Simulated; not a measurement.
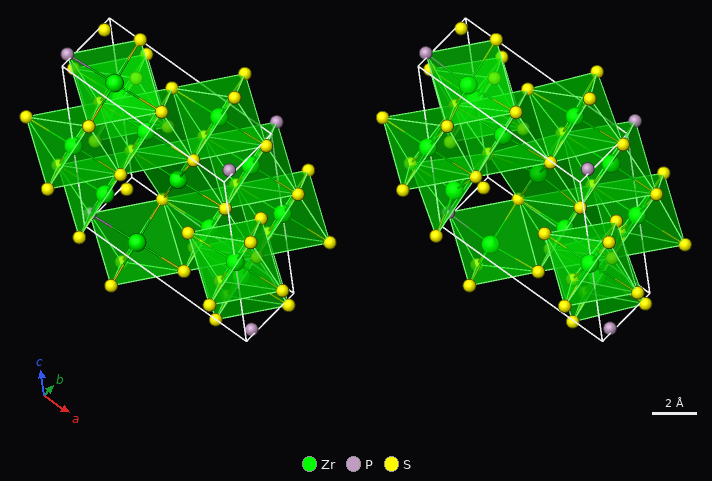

Two geometries of a defect cell of composition Zr₈PS₁₄, drawn at one scale. One is the start of a relaxation, the other its converged end. Style: polyhedral. Shown: the cell of the calculation (origin shifted), slightly off an axis.

These are results of an electronic-structure code, DFT PBE, scalar-relativistic, plane waves, PAW, not measurements. (plane-wave cutoff 420 eV; k-point mesh 2 × 2 × 2; occupations gaussian; smearing width 0.02 eV; mesh shifted by (0.5, 0.5, 0.5); collinear spin; atoms relaxed in a fixed cell; force threshold 0.02 eV/Å; at most 60 steps)

**Which of the two is the end point?**

The right one is the relaxed one. Case: P on a S site beside a S vacancy, charge +0, atoms relaxed. Over 5 accepted moves (7 points after the start) the energy falls by 0.911 eV per cell of the calculation. The largest force component goes from 0.96 to 0.016 eV/Å. The line search rejected the trial steps at points 4, 6 of the run, counted from 0. The atom that moves furthest is a Zr atom (0.40 Å along [1 3 2]). Largest moves by element: Zr 0.40 Å, S 0.21 Å, P 0.12 Å. The cell stays as it was. Near-neighbour distances that change, for instance: S–Zr 2.574 → 2.370 Å, Zr–Zr 3.685 → 3.489 Å, S–Zr 2.574 → 2.393 Å, S–Zr 2.574 → 2.720 Å. Bond angles that change, for instance: Zr–S–Zr 91.4° → 113.1°, S–Zr–S 180.0° → 159.9°, Zr–P–Zr 91.4° → 111.0°. The program noted that the starting moments weren't kept.

Run time: the PBE relaxation behind this (23 atoms in its input) took 2.6 min of wall time on 4 threads of Intel Xeon 6975P-C (Granite Rapids), with a peak memory of 2 GiB. The command was `dft run input.yaml --threads 4 --pin off --max-ram 10240MiB --backend cpu --events-out ev --progress --plain --runs-dir out`. The host was shared, and the program was a development build.
